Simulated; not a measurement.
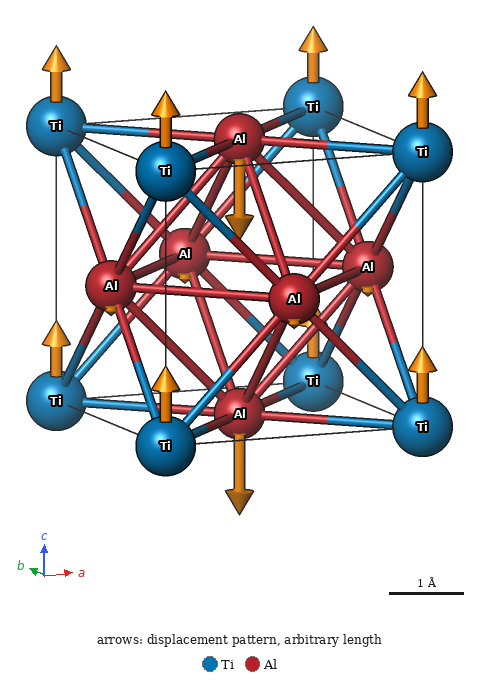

Lattice vibrations of crystalline TiAl3 relaxed at 11 GPa, space group Pm-3m (No. 221), at the zone centre. The optical levels lie at 300 (×3), 318 (×3), 408 (×3) cm⁻¹. One mode is drawn. Displacements are drawn as orange arrows; their common scale and sign are arbitrary. A ball-and-stick model of the cell of the calculation, seen slightly off an axis.

The calculation used DFT LDA, scalar-relativistic, plane waves, PAW. Set-up: plane-wave cutoff 420 eV; k-point mesh 12 × 12 × 12; occupations fermi dirac; smearing width 0.15 eV; target pressure 11 GPa; no spin polarisation.

The frequencies depend somewhat on the k-mesh and the smearing.

Q: Which of these frequencies is the drawn mode's?

A: The level at 300 cm⁻¹. This is the T₁u mode (triply degenerate; one member of the set is drawn), the lowest optical level, infrared-active by symmetry. All motion is along c; the kinetic energy is shared as Al 54 %, Ti 46 %. In this calculation the crystal has no gap, so free carriers would screen its infrared response.

Run time: the LDA phonon run behind this took 3.6 min of wall time on one thread of Intel Xeon at 2.5 GHz (Skylake/Cascade Lake), with a peak memory of 1.2 GiB. Command: `dft run input.yaml --threads 1 --pin off --max-ram 3072MiB --backend cpu --events-out ev --progress --plain --runs-dir out`. The host was shared with other jobs. The program was a development build.
